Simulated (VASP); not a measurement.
This input was run:

POSCAR:
```
ScF3
1.0
    4.0124500000      0.0000000000      0.0000000000
    0.0000000000      4.0124500000      0.0000000000
    0.0000000000      0.0000000000      4.0124500000
Sc F
1 3
Direct
    0.0000000000      0.0000000000      0.0000000000
    0.0000000000      0.0000000000      0.5000000000
    0.0000000000      0.5000000000      0.0000000000
    0.5000000000      0.0000000000      0.0000000000
```

INCAR.step1:
```
  ALGO = Fast
  EDIFF = 1E-6
  ENCUT = 520
  GGA = PS
  ISIF = 2
  ISMEAR = 0
  LASPH = True
  LCHARG = True
  LDAU = True
  LDAUJ = 0 0
  LDAUL = 2 -1
  LDAUPRINT = 1
  LDAUTYPE = 2
  LDAUU = 2 0
  LMAXMIX = 4
  LREAL = False
  LWAVE = False
  NBANDS = 24
  NELM = 150
  PREC = Accurate
  SIGMA = 0.01
```

KPOINTS.step1:
```
k-points
0
Gamma
  7 7 7
```

INCAR.step2:
```
  ALGO = Fast
  EDIFF = 1E-6
  ENCUT = 520
  GGA = PS
  ICHARG = 11
  ISIF = 2
  ISMEAR = -5
  LASPH = True
  LCHARG = False
  LDAU = True
  LDAUJ = 0 0
  LDAUL = 2 -1
  LDAUPRINT = 1
  LDAUTYPE = 2
  LDAUU = 2 0
  LMAXMIX = 4
  LORBIT = 11
  LREAL = False
  LWAVE = False
  NBANDS = 24
  NEDOS = 2001
  NELM = 150
  PREC = Accurate
  SIGMA = 0.01
```

KPOINTS.step2:
```
k-points
0
Gamma
  11 11 11
```

System: ScF₃, space group Pm-3m (No. 221), 4 atoms in the cell.

Level of theory: PBEsol, Sc d U = 2.0 eV, VASP PAW PBE potentials, release 64 (Sc_sv, F), no spin polarisation, no spin-orbit coupling, 7×7×7 k mesh in the self-consistent step, 520 eV cutoff; code VASP 6.6.1.

Predict the main features of the density of states.

There is a gap; over the k points computed it is 6.77 eV. By projected weight, the top eV of the valence band is F almost alone (inside the spheres); the bottom eV of the conduction band is Sc almost alone (inside the spheres). The tallest peak in the window is at −0.6 eV; by projected weight it is F almost alone (inside the spheres).

The density of states was taken on a 11×11×11 mesh with the tetrahedron method. The PAW data sets were made with another functional. The cell was derived from a database entry in an earlier step, so it needn't be the measured one.

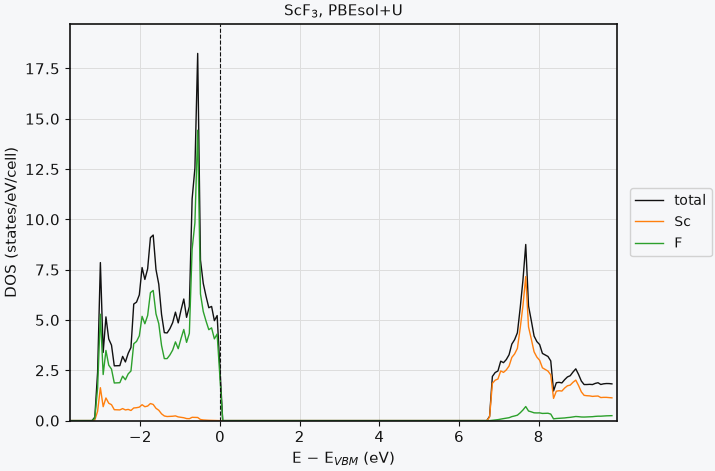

Density of states. Energies are counted from the top of the valence band. The partial curves are projected inside the PAW spheres; the rest of the total lies in parts that aren't drawn and between the spheres.

Cost: the VASP run behind this (4 atoms in its input) took 42 s of wall time on one MPI rank of Intel Xeon 6975P-C (Granite Rapids). The command was `mpirun -np 1 vasp_std > vasp.out`. The host was shared with other jobs, which can slow a run.
